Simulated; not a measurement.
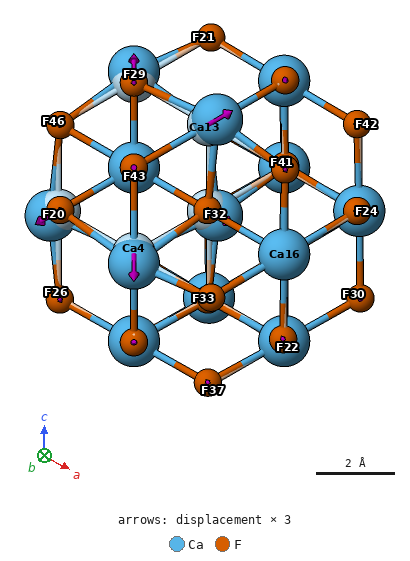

This is a relaxation of a defect cell of composition Ca17F32. The starting structure is drawn faded, the final one solid; purple arrows show the displacements, 3 times their true length.

The picture is a ball-and-stick view of the atoms within 5.0 Å of the atom that moves most (axes of the cell of the calculation (origin shifted)), seen along the b axis.

Case: Ca interstitial, charge +0, atoms relaxed at the host's cell.

These are results of an electronic-structure code, DFT PBE, scalar-relativistic, plane waves, PAW, not measurements. (plane-wave cutoff 420 eV; k-point mesh 2 × 2 × 2; occupations gaussian; smearing width 0.01 eV; mesh shifted by (0.5, 0.5, 0.5); no spin polarisation; atoms relaxed in a fixed cell; force threshold 0.025 eV/Å; at most 45 steps)

Question: Atoms of which element are displaced furthest, and by how much?

Answer: Calcium: up to 0.30 Å, against 0.06 Å for fluorine.

Question: Describe the change and its energy.

Answer: After 4 accepted moves (5 points after the start) the energy has fallen by 1.346 eV per cell of the calculation. Largest force component: 1.9 eV/Å at the start, 0.013 eV/Å at the end. The line search rejected the trial step at point 4 of the run, counted from 0. The largest moves, 0.30 Å, are those of Ca atoms. By element the largest moves are Ca 0.30 Å, F 0.06 Å. The cell doesn't change. Among the contacts that change: Ca–Ca 2.756 → 3.051 Å, Ca–F 2.387 → 2.557 Å, Ca–F 2.387 → 2.277 Å, Ca–F 2.387 → 2.435 Å. Among the angles between lasting bonds that change: Ca–F–Ca 70.5° → 77.0°, Ca–F–Ca 109.5° → 103.0°, Ca–F–Ca 109.5° → 115.7°.

Time and hardware: a run of the PBE relaxation behind this (49 atoms in its input) took 1.7 min (wall time) on 4 threads of Arm Neoverse V1, with a peak memory of 1.6 GiB. The command was `dft run input.yaml --threads 4 --pin off --max-ram 6144MiB --backend cpu --events-out ev --progress --plain --runs-dir out`. The machine was shared with other jobs. The program was a development build.
